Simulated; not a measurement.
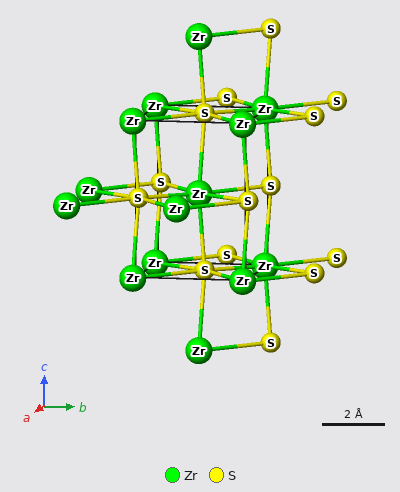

*The input geometry (ball-and-stick view of the cell of the calculation, seen slightly off an axis; bonded neighbours outside the cell are drawn too). An atom can appear more than once, as a periodic image.*

Near neighbours in the periodic cell (some may lie outside the picture): Zr has 6 S at 2.40 to 2.77 Å; S has 6 Zr at 2.40 to 2.77 Å.

# ZrS: geometry relaxation

System: ZrS (Cm, 4 atoms in the cell).
Method: DFT PBEsol, scalar-relativistic, plane waves, PAW, no spin polarisation.

The structure derives from an entry of the Crystallography Open Database. It belongs to a series of runs on one base structure; here: all S atoms moved 0.2 A in one direction; relaxed back.

Log
```
Warning: output.stress: scf.convergence.dr2_threshold = 1e-7 eV (the SCF's general default) is looser than the 4e-10 eV advised for a printed stress (1e-10 eV for each atom of the cell: 4). What an SCF threshold leaves in a stress goes as its square root, and in the free energy as the threshold itself, and one threshold admits the most on a small cell: of the crystals measured, under no hybrid functional and no lock of the moments, on runs that ended without the residual-converged pass, on stresses that held no estimate of that error, the worst erred by over 100 MPa in a component at 1e-7 eV an atom and by under 5 at 1e-10. Every solve of this run answers to scf.convergence.dr2_threshold, and the tensor of one is reported: a single SCF on the reported geometry and on this run's grids (its basis.xc_grid and basis.ecutrho_ratio typed), with scf.convergence.dr2_threshold at 4e-10 eV or tighter, prints it and tightens no other solve. Else set scf.convergence.dr2_threshold to 4e-10 eV or tighter. The threshold is an SCF's pass mark: one that does not reach it within its budget of iterations ends unconverged, or closes short of it on a stop that the run arms, and scf.convergence.dr2_threshold's page says what that costs each kind of run
Engine: dft, aarch64-unknown-linux-gnu
Pseudopotentials: kind: paw
Pseudopotential: Zr, paw, valence charge 12, recommended cutoff 420 eV (normal), Zr.paw
Pseudopotential: S, paw, valence charge 6, recommended cutoff 420 eV (normal), S.paw
Functional definition: PBEsol
  exchange = pbesol_x
  correlation = pbesol_c
Crystal: 4 atoms, lattice volume = 68.940 Å³
Basis set: ecut = 420 eV, 1337 PW (Γ), exchange–correlation on 50×50×72 points (8 copies of the dense FFT grid, shifted against one another)
Bands: 22, of which v1, the nominal top of the filled ones, is band 18 counted from 1 (17 counted from 0)
Symmetry: 2 space group operations
Space group: P1 (ITA 1), of the structure as read, at distance tolerance 4.1e-5 Å
k-points: 404 of 800 (time reversal used)
Non-local potential: Zr, projectors of the file, l = 0: 3, l = 1: 2, l = 2: 2, l = 3: 2
Non-local potential: S, projectors of the file, l = 0: 2, l = 1: 2, l = 2: 2
PAW form: soft (Blöchl's): semilocal exchange-correlation on the pseudo side does not see the compensation charge
PAW frozen core: Zr, regenerated for the run's functional, and the local potential with it (the file was generated under x = pbe(κ = 0.804, μ = 0.2195149727645171), c = pbe(β = 0.06672455060314922))
PAW frozen core: S, regenerated for the run's functional, and the local potential with it (the file was generated under x = pbe(κ = 0.804, μ = 0.2195149727645171), c = pbe(β = 0.06672455060314922))
PAW one-centre angular grid: Zr, 590 points (default); XC on 64 Gauss nodes
PAW one-centre angular grid: S, 110 points (default); XC on 64 Gauss nodes
Initial density: superposition of atomic densities (neutral atoms: chi_scale 0, normalization atom), corrected by the library's trained network
Initial wavefunctions: pseudopotential atomic-orbital guess
Functional: x = pbesol(κ = 0.804, μ = 0.12345679012345678), c = pbesol(β = 0.046)
SCF iter   1: F=—  HF=-10032.978523 eV  |F-HF|=—  |Δ(HF+E_count)|=         —  Δρ=4.42e-3  dr2=1.49e-2  ethr=1.77e-3  ⟨swp⟩=5.2  Hψ=87408  notcnv=0
automatic band count: the SCF goes on with 26 bands, as 22 were too few: the levels above may hold too much charge
preconditioner: auto → Kerker (q_TF=auto, 2.448 Å⁻¹)  [metal: Δε(μ)=0.015 eV  Ē_g=8.885 eV  σ=0.150 eV  W_gap=0.06  n_scr=20 (ndim 8)  ℏωp=20.0 eV  f_vac=0.000  D(μ)=2.10/eV (n_scr^D=14)]
SCF iter   2: F=—  HF=-10032.973411 eV  |F-HF|=—  |Δ(HF+E_count)|=   5.11e-3  Δρ=2.53e-3  dr2=5.06e-3  ethr=4.13e-5  ⟨swp⟩=1.1  Hψ=14387  notcnv=0
SCF iter   3: F=—  HF=-10032.972050 eV  |F-HF|=—  |Δ(HF+E_count)|=   1.36e-3  Δρ=3.68e-4  dr2=9.60e-5  ethr=1.41e-5  ⟨swp⟩=2.0  Hψ=13703  notcnv=0
SCF iter   4: F=—  HF=-10032.972044 eV  |F-HF|=—  |Δ(HF+E_count)|=   5.80e-6  Δρ=1.09e-4  dr2=6.31e-6  ethr=2.67e-7  ⟨swp⟩=2.9  Hψ=17127  notcnv=0
iter 5 did not close the SCF: its close was put off for the readings that it lacked (scf_convergence_deferred on its scf_iter line)
SCF iter   5: F=-10032.972045 eV  HF=-10032.972045 eV  |F-HF|=6.03e-8  |Δ(HF+E_count)|=   7.62e-7  Δρ=2.49e-5  dr2=3.62e-7  ethr=1.75e-8  ⟨swp⟩=2.0  Hψ=15868  notcnv=0
SCF iter   6: F=-10032.972045 eV  HF=-10032.972045 eV  |F-HF|=4.41e-9  |Δ(HF+E_count)|=   1.83e-8  Δρ=5.02e-6  dr2=1.51e-8  ethr=1.01e-9  ⟨swp⟩=4.9  Hψ=36278  notcnv=0
SCF 1 converged in 6 iterations: F = -10032.972045 eV  dr2 = 1.51e-8
  greatest PAW one-centre occupation: 0.996 electrons in one spin orbital (limit 2), on the Zr atom at site 1 (counted from 0), in its partial waves of l = 0
relax step   1: F+E_penalty+E_count = -10032.97204480 eV  Δ(F+E_penalty+E_count) = +0.000e0 eV  max|allowed force component| = 1.320e0 eV/Å  Δτ_max = 0.0000 Å  (6 SCF iters, dr2 threshold 2.50e-6 eV, accepted)
Bands: 26, of which v1, the nominal top of the filled ones, is band 18 counted from 1 (17 counted from 0)
Initial density: handed on by an earlier stage of this run
Initial wavefunctions: those handed on with the density
iter 1 solved again at ethr=1.48e-4 eV; its pass at ethr=3.10e-3 eV (dr2=5.34e-2 eV) is discarded
SCF iter   1: F=—  HF=-10033.212935 eV  |F-HF|=—  |Δ(HF+E_count)|=         —  Δρ=8.05e-3  dr2=5.37e-2  ethr=1.48e-4  ⟨swp⟩=1.1  Hψ=41946  notcnv=0  defer=795
preconditioner: auto → Kerker (q_TF=auto, 2.448 Å⁻¹)  [metal: Δε(μ)=0.003 eV  Ē_g=8.890 eV  σ=0.150 eV  W_gap=0.01  n_scr=20 (ndim 8)  ℏωp=20.0 eV  f_vac=0.000  D(μ)=2.51/eV (n_scr^D=20)]
SCF iter   2: F=—  HF=-10033.200194 eV  |F-HF|=—  |Δ(HF+E_count)|=   1.27e-2  Δρ=4.62e-3  dr2=1.84e-2  ethr=1.48e-4  ⟨swp⟩=1.0  Hψ=9709  notcnv=0  defer=795
SCF iter   3: F=—  HF=-10033.193615 eV  |F-HF|=—  |Δ(HF+E_count)|=   6.58e-3  Δρ=6.03e-4  dr2=1.87e-4  ethr=5.12e-5  ⟨swp⟩=2.0  Hψ=13228  notcnv=0  defer=795
iter 4 did not close the SCF: its close was put off for the readings that it lacked (scf_convergence_deferred on its scf_iter line)
SCF iter   4: F=-10033.193600 eV  HF=-10033.193600 eV  |F-HF|=2.73e-7  |Δ(HF+E_count)|=   1.52e-5  Δρ=7.26e-5  dr2=2.24e-6  ethr=5.18e-7  ⟨swp⟩=2.5  Hψ=15699  notcnv=0  defer=795
iter 5 did not close the SCF: its close was put off for the readings that it lacked (scf_convergence_deferred on its scf_iter line)
SCF iter   5: F=-10033.193601 eV  HF=-10033.193601 eV  |F-HF|=1.32e-8  |Δ(HF+E_count)|=   5.20e-7  Δρ=1.62e-5  dr2=1.25e-7  ethr=6.22e-9  ⟨swp⟩=2.1  Hψ=15326  notcnv=0  defer=795
SCF iter   6: F=-10033.193601 eV  HF=-10033.193601 eV  |F-HF|=6.37e-11  |Δ(HF+E_count)|=   2.27e-8  Δρ=2.34e-6  dr2=2.99e-9  ethr=3.46e-10  ⟨swp⟩=5.7  Hψ=35852  notcnv=0
SCF 2 converged in 6 iterations: F = -10033.193601 eV  dr2 = 2.99e-9
relax step   2: F+E_penalty+E_count = -10033.19360068 eV  Δ(F+E_penalty+E_count) = -2.216e-1 eV  max|allowed force component| = 4.383e-1 eV/Å  Δτ_max = 0.0623 Å  (6 SCF iters, dr2 threshold 1.00e-4 eV, accepted)
SCF iter   1: F=—  HF=-10033.236108 eV  |F-HF|=—  |Δ(HF+E_count)|=         —  Δρ=4.96e-3  dr2=2.11e-2  ethr=5.54e-4  ⟨swp⟩=4.0  Hψ=27716  notcnv=0  defer=804
preconditioner: auto → Kerker (q_TF=auto, 2.448 Å⁻¹)  [metal: Δε(μ)=0.004 eV  Ē_g=8.899 eV  σ=0.150 eV  W_gap=0.01  n_scr=20 (ndim 8)  ℏωp=20.0 eV  f_vac=0.000  D(μ)=2.51/eV (n_scr^D=20)]
SCF iter   2: F=—  HF=-10033.231163 eV  |F-HF|=—  |Δ(HF+E_count)|=   4.94e-3  Δρ=2.87e-3  dr2=7.39e-3  ethr=5.87e-5  ⟨swp⟩=1.0  Hψ=13758  notcnv=0  defer=792
SCF iter   3: F=—  HF=-10033.228550 eV  |F-HF|=—  |Δ(HF+E_count)|=   2.61e-3  Δρ=3.79e-4  dr2=7.39e-5  ethr=2.05e-5  ⟨swp⟩=2.0  Hψ=13328  notcnv=0  defer=792
iter 4 did not close the SCF: its close was put off for the readings that it lacked (scf_convergence_deferred on its scf_iter line)
SCF iter   4: F=-10033.228539 eV  HF=-10033.228539 eV  |F-HF|=1.26e-7  |Δ(HF+E_count)|=   1.08e-5  Δρ=4.83e-5  dr2=9.16e-7  ethr=2.05e-7  ⟨swp⟩=2.4  Hψ=15061  notcnv=0  defer=792
iter 5 did not close the SCF: its close was put off for the readings that it lacked (scf_convergence_deferred on its scf_iter line)
SCF iter   5: F=-10033.228539 eV  HF=-10033.228539 eV  |F-HF|=7.66e-9  |Δ(HF+E_count)|=   2.10e-7  Δρ=1.08e-5  dr2=5.18e-8  ethr=2.54e-9  ⟨swp⟩=2.0  Hψ=14590  notcnv=0  defer=792
SCF iter   6: F=-10033.228539 eV  HF=-10033.228539 eV  |F-HF|=4.91e-11  |Δ(HF+E_count)|=   1.10e-8  Δρ=1.44e-6  dr2=1.14e-9  ethr=1.44e-10  ⟨swp⟩=6.0  Hψ=35701  notcnv=0
SCF 3 converged in 6 iterations: F = -10033.228539 eV  dr2 = 1.14e-9
relax step   3: F+E_penalty+E_count = -10033.22853943 eV  Δ(F+E_penalty+E_count) = -3.494e-2 eV  max|allowed force component| = 4.917e-3 eV/Å  Δτ_max = 0.0380 Å  (6 SCF iters, dr2 threshold 1.20e-5 eV, accepted)
iter 1 solved again at ethr=4.04e-12 eV; its pass at ethr=3.10e-3 eV (dr2=1.45e-9 eV) is discarded
SCF iter   1: F=—  HF=-10033.228518 eV  |F-HF|=—  |Δ(HF+E_count)|=         —  Δρ=1.98e-6  dr2=1.48e-9  ethr=4.04e-12  ⟨swp⟩=2.7  Hψ=37272  notcnv=0
preconditioner: auto → Kerker (q_TF=auto, 2.448 Å⁻¹)  [metal: Δε(μ)=0.004 eV  Ē_g=8.896 eV  σ=0.150 eV  W_gap=0.01  n_scr=20 (ndim 8)  ℏωp=20.0 eV  f_vac=0.000  D(μ)=2.52/eV (n_scr^D=20)]
iter 2 did not close the SCF: its close was put off for the readings that it lacked (scf_convergence_deferred on its scf_iter line)
SCF iter   2: F=-10033.228539 eV  HF=-10033.228539 eV  |F-HF|=7.09e-11  |Δ(HF+E_count)|=   2.15e-5  Δρ=1.10e-6  dr2=5.64e-10  ethr=4.04e-12  ⟨swp⟩=3.2  Hψ=19718  notcnv=0
iter 3 did not close the SCF: its close was put off for the readings that it lacked (scf_convergence_deferred on its scf_iter line)
SCF iter   3: F=-10033.228539 eV  HF=-10033.228539 eV  |F-HF|=1.82e-12  |Δ(HF+E_count)|=  9.82e-11  Δρ=5.24e-7  dr2=1.55e-10  ethr=1.57e-12  ⟨swp⟩=1.0  Hψ=9712  notcnv=0
iter 4 did not close the SCF: its close was put off for the readings that it lacked (scf_convergence_deferred on its scf_iter line)
SCF iter   4: F=-10033.228539 eV  HF=-10033.228539 eV  |F-HF|=1.82e-12  |Δ(HF+E_count)|=  1.64e-11  Δρ=1.30e-7  dr2=3.40e-12  ethr=1.00e-12  ⟨swp⟩=1.0  Hψ=9712  notcnv=0
iter 5 did not close the SCF: its close was put off for the readings that it lacked (scf_convergence_deferred on its scf_iter line)
SCF iter   5: F=-10033.228539 eV  HF=-10033.228539 eV  |F-HF|=0.00e0  |Δ(HF+E_count)|=  3.64e-12  Δρ=5.34e-8  dr2=5.41e-13  ethr=1.00e-12  ⟨swp⟩=1.0  Hψ=9712  notcnv=0
SCF iter   6: F=-10033.228539 eV  HF=-10033.228539 eV  |F-HF|=5.46e-12  |Δ(HF+E_count)|=  5.46e-12  Δρ=2.56e-8  dr2=1.27e-13  ethr=1.00e-12  ⟨swp⟩=1.0  Hψ=21832  notcnv=0
SCF 4 converged in 6 iterations: F = -10033.228539 eV  dr2 = 1.27e-13
relax step   4: F+E_penalty+E_count = -10033.22853943 eV  Δ(F+E_penalty+E_count) = -9.641e-11 eV  max|allowed force component| = 4.917e-3 eV/Å  Δτ_max = 0.0000 Å  (6 SCF iters, accepted)
```

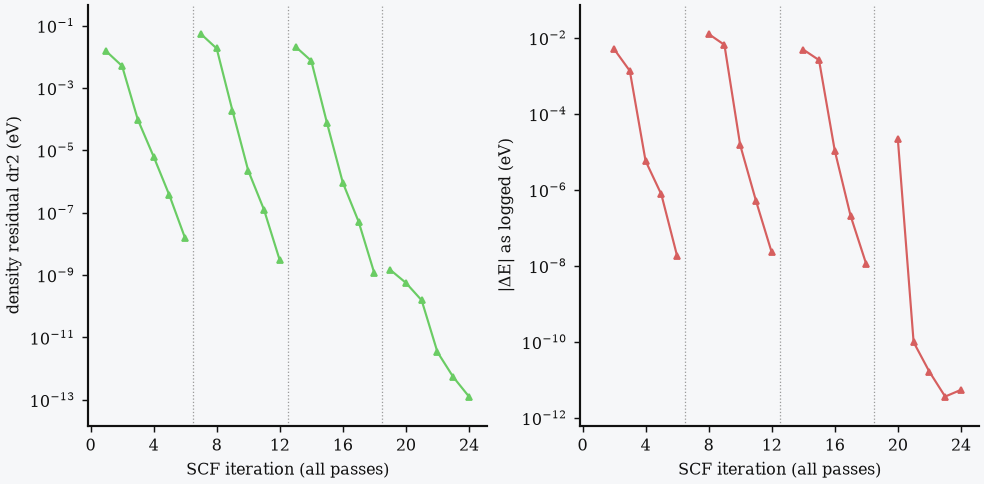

*Convergence of the self-consistent field: density residual dr2 and size of the energy change against the SCF iteration. The dotted lines part the SCF passes of the relaxation: geometry steps, rejected trials and re-solves on a re-selected basis.*

The passes take 6, 6, 6 and 6 iterations.

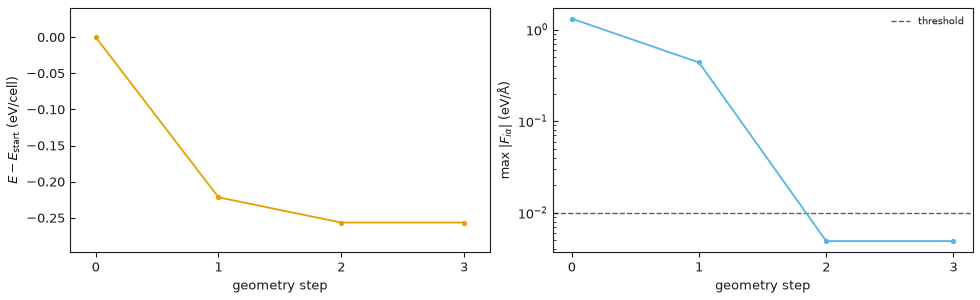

*Progress of the relaxation, step by step (the first geometry is step 0 here and step 1 in the log).*

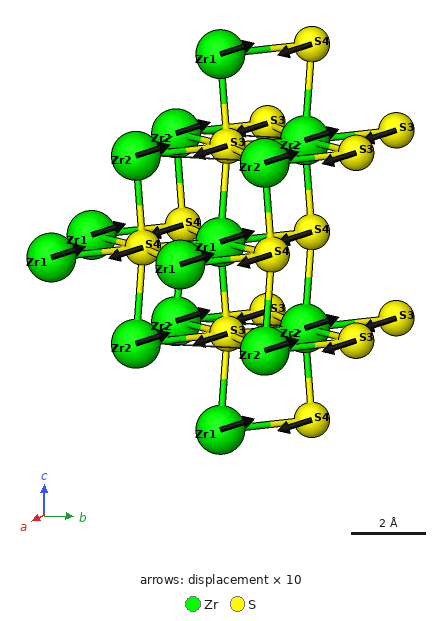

*The starting structure with the displacements as black arrows, magnified 10 times (ball-and-stick view of the cell of the calculation, with bonded neighbours outside it, seen slightly off an axis).*

The energy falls by 0.256 eV per cell of the calculation in 3 geometry steps. Largest force component: 1.3 eV/Å at the start, 0.0049 eV/Å at the end. The largest moves, 0.100 Å, are those of Zr1, Zr2, S3 and S4. Largest moves by element: Zr 0.100 Å, S 0.100 Å. The cell stays as it was. Among the contacts that change: Zr1–S4 2.768 → 2.584 Å, Zr1–S3 2.646 → 2.584 Å. Among the angles that change: S3–Zr1–S3 171.5° → 180.0°, Zr1–S3–Zr1 171.5° → 180.0°, Zr1–S3–Zr2 95.5° → 90.0°. The space group (tolerance 0.01 Å) goes from Cm (No. 8) to Fm-3m (No. 225). (Atoms are counted from 1 in the order of the input.)

```
SCF converged after 6 iterations
Free energy (F): -10033.228539 eV
Harris-Foulkes:  -10033.228539 eV  (|F-HF|=5.46e-12)
Internal energy: -10033.200243 eV  (E = F + TS)
E sigma→0 (E₀):  -10033.214391 eV
Entropy (-TS):   -0.028297 eV (-7.074 meV/atom)
Fermi energy:    15.306152 eV
--- Per-component energies (eV) ---
  E_band       = -120.313459
  E_kinetic    = 892.946403
  E_local      = -1344.205383  (includes V_loc(G=0)·N_el)
  E_nonlocal   = 219.029420
  E_hartree    = 424.459430
  E_xc         = -519.335636
  E_vxc        = -563.809508  (∫ρ·V_xc dr)
  E_paw        = -6968.866793  (= ΣΔE_a)
  E_vpaw       = -173.193308  (= ΣTr[D̂ρ^β])
  E_aug_tail   = 0.000054  (compensation charges beyond the density's cutoff)
  E_ewald      = -2737.683077
  E_core_change = 0.455339  (= ΣΔE_core)
  E_smearing   = -0.028297  (= −TS)
  E_closure    = 0.000000  (closes the sum)
  Σ components = -10033.228539   (vs F -10033.228539, Δ=0.00e0)
--- Forces (eV/Å), atoms counted from 1 ---
  atom   1  Zr     0.00348252     0.00453638     0.00491730
  atom   2  Zr     0.00348252     0.00453638     0.00491730
  atom   3  S     -0.00348252    -0.00453641    -0.00491731
  atom   4  S     -0.00348252    -0.00453641    -0.00491731
  max |Σ_I F_I| component: 6.07e-8 eV/Å
--- Stress (GPa, compression-positive) ---
       -0.491845      -0.000017      -0.000019
       -0.000017       0.201408      -0.000030
       -0.000019      -0.000030       0.201429
  P = ⅓ Tr σ = -0.0297 GPa (-0.297 kbar)
--- Band table (eV; the first three rows and the last of 404) ---
  k-point 0: bands = ["-34.5040", "-34.4599", "-12.8298", "-12.6318", "-12.6318", "-12.5002", "-12.5002", "-12.4981", "-0.7624", "0.1317", "8.9526", "10.8030", "10.8030", "11.5878", "11.7654", "11.7654", "11.7676", "13.8015", "13.8042", "13.8042", "14.5240", "14.5256", "15.7934", "17.4832", "17.8271", "17.8271"]
  k-point 1: bands = ["-34.5023", "-34.4615", "-12.8207", "-12.6268", "-12.6268", "-12.5147", "-12.5053", "-12.5053", "-0.6892", "0.1483", "8.8079", "10.7944", "10.7944", "11.1174", "11.6049", "11.6049", "11.6495", "13.6784", "14.1106", "14.1106", "14.5651", "15.1145", "15.7358", "17.8225", "17.8225", "17.8266"]
  k-point 2: bands = ["-34.4975", "-34.4663", "-12.7934", "-12.6126", "-12.6126", "-12.5598", "-12.5196", "-12.5196", "-0.4913", "0.1726", "8.5144", "10.0240", "10.7816", "10.7816", "11.3039", "11.3039", "11.8313", "13.3562", "14.6845", "14.8326", "14.8326", "15.5767", "15.9395", "17.7242", "17.7243", "18.2641"]
  k-point 403: bands = ["-34.4597", "-34.4597", "-12.7326", "-12.7326", "-12.7325", "-12.7325", "-12.6513", "-12.6513", "0.4865", "0.4865", "9.0060", "9.0060", "9.2596", "9.2596", "9.2596", "9.2596", "15.3075", "15.3075", "15.3075", "15.3075", "17.1619", "17.1619", "17.8406", "17.8406", "17.8537", "17.8537"]
--- Relaxed structure (4 steps of the walk, 4 accepted, 0 SCFs on fresh bases) ---
  F+E_penalty+E_count = -10033.22853943 eV   max|allowed force component| = 4.917e-3 eV/Å
  atoms:
    - { symbol: Zr, position: [0.500151529965345, 0.500006106625837, 0.4999399385166292] }
    - { symbol: Zr, position: [1.0001515299653452, 1.000006106625837, -6.0061483370800024e-5] }
    - { symbol: S, position: [0.49984847003465516, 0.4999938933741632, 6.0061483370800024e-5] }
    - { symbol: S, position: [-0.0001515299653449274, -6.106625836913921e-6, 0.5000600614833709] }
```

Trajectory as extended XYZ (Å, eV, eV/Å), 4 frames, from step=1 to step=4
```
4
Lattice="0.0000 -2.5831 -2.5831 0.0000 2.5831 -2.5831 5.1662 0.0000 0.0000" Properties=species:S:1:pos:R:3:forces:R:3 step=1 energy=-10032.97205
Zr    2.5551   -0.0918   -2.5549    0.3471   1.3204  -0.3841
Zr   -0.0280   -0.0918   -5.1379    0.3471   1.3204  -0.3841
S     0.0280    0.0918   -2.6113   -0.3472  -1.3205   0.3842
S     2.6111    0.0918   -0.0282   -0.3472  -1.3205   0.3842
4
Lattice="0.0000 -2.5831 -2.5831 0.0000 2.5831 -2.5831 5.1662 0.0000 0.0000" Properties=species:S:1:pos:R:3:forces:R:3 step=2 energy=-10033.19360
Zr    2.5749   -0.0368   -2.5765    0.0931   0.4383  -0.0820
Zr   -0.0082   -0.0368   -5.1596    0.0931   0.4383  -0.0820
S     0.0082    0.0368   -2.5896   -0.0931  -0.4383   0.0820
S     2.5913    0.0368   -0.0066   -0.0931  -0.4383   0.0820
4
Lattice="0.0000 -2.5831 -2.5831 0.0000 2.5831 -2.5831 5.1662 0.0000 0.0000" Properties=species:S:1:pos:R:3:forces:R:3 step=3 energy=-10033.22854
Zr    2.5828   -0.0004   -2.5835    0.0035   0.0045   0.0049
Zr   -0.0003   -0.0004   -5.1666    0.0035   0.0045   0.0049
S     0.0003    0.0004   -2.5827   -0.0035  -0.0045  -0.0049
S     2.5834    0.0004    0.0004   -0.0035  -0.0045  -0.0049
4
Lattice="0.0000 -2.5831 -2.5831 0.0000 2.5831 -2.5831 5.1662 0.0000 0.0000" Properties=species:S:1:pos:R:3:forces:R:3 step=4 energy=-10033.22854
Zr    2.5828   -0.0004   -2.5835    0.0035   0.0045   0.0049
Zr   -0.0003   -0.0004   -5.1666    0.0035   0.0045   0.0049
S     0.0003    0.0004   -2.5827   -0.0035  -0.0045  -0.0049
S     2.5834    0.0004    0.0004   -0.0035  -0.0045  -0.0049
```

This output came from the following input.

Input file
```yaml
crystal:
  lattice:
    - [0.0, -2.5830753501, -2.5830753501]
    - [0.0, 2.5830753501, -2.5830753501]
    - [5.1661507002, 0.0, 0.0]
  atoms:
    - { symbol: Zr, position: [0.5123043098, 0.4767765828, 0.4945849246] }
    - { symbol: Zr, position: [1.0123043098, 0.9767765828, -0.0054150754] }
    - { symbol: S, position: [0.4876956902, 0.5232234172, 0.0054150754] }
    - { symbol: S, position: [-0.0123043098, 0.0232234172, 0.5054150754] }
basis:
  ecutwfc: 420
kpoints:
  mp_grid: { grid: [10, 10, 8] }
hamiltonian:
  xc: pbesol
scf:
  occupations: { method: gaussian, width: 0.15 }
output:
  forces: true
  stress: true
  eigenvalues: true
relax:
  adjacent_minimum: "off"
  f_tol: 0.01
  max_steps: 80
```

Run as:
```bash
dft run input.yaml --threads 2 --pin off --max-ram 5120MiB --backend cpu --events-out ev --progress --plain --runs-dir out
```

Key numbers

- outcome: converged
- space group (tolerance 0.01 Å): Cm (8) → Fm-3m (225)
- electrons treated: 36
- free energy: −10033.2285 eV
- Fermi energy: 15.306 eV
- gap on the k-point mesh: none (metallic)
- pressure: −0.03 GPa
- final volume: 68.94 Å³
- largest force (length of the vector) at the end: 0.008 eV/Å
- final cell: a = 3.653 Å, b = 3.653 Å, c = 5.166 Å, α = 90.00°, β = 90.00°, γ = 90.00°
- hardware: 2 threads of Arm Neoverse V2, 24 GiB of memory available, shared host
- wall time: 2.4 min (CPU time 4.7 min)
- peak memory: 0.88 GiB

Warnings of the run: the SCF threshold is looser than advised for the printed stress.
